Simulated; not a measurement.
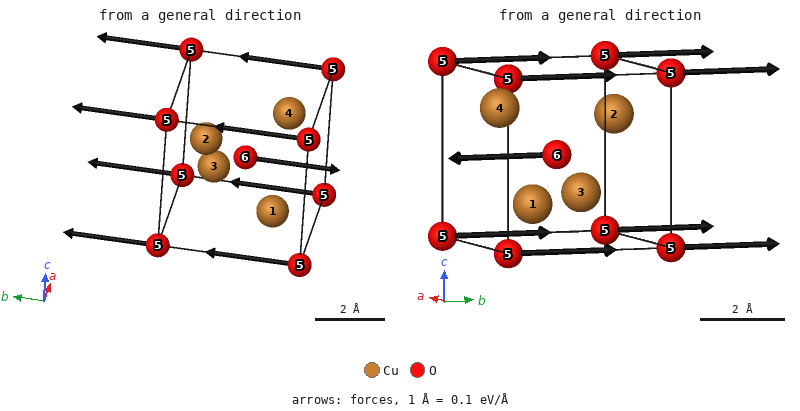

The image is a spheres-only drawing of a crystal, viewed from two general directions. The edges of the simulation cell are marked. The arrows are the computed forces on the atoms.

System: Cu2O. All computed values are from the program, DFT PBEsol, scalar-relativistic, plane waves, PAW. Settings: plane waves to 420 eV, 8×8×8 k-mesh, Gaussian smearing of 0.05 eV, no spin polarisation.

> Would an optimiser stop at this geometry?

No. The atoms still feel forces of up to about 0.25 eV/Å, far above a usual threshold of 0.01 to 0.03 eV/Å.

> Which atom is furthest from force balance?

O5 and O6, about 0.25 eV/Å.

Origin of the cell: a structure as deposited in the Crystallography Open Database. The cell was then strained or its atoms displaced on purpose. It went into a calculation with the program.

Run time: the PBEsol single point behind this (6 atoms in its input) took 28 s (wall time) on one thread of virtual AMD Turin (Zen 5), with a peak memory of 0.58 GiB. The host was shared, and the program was a development build.
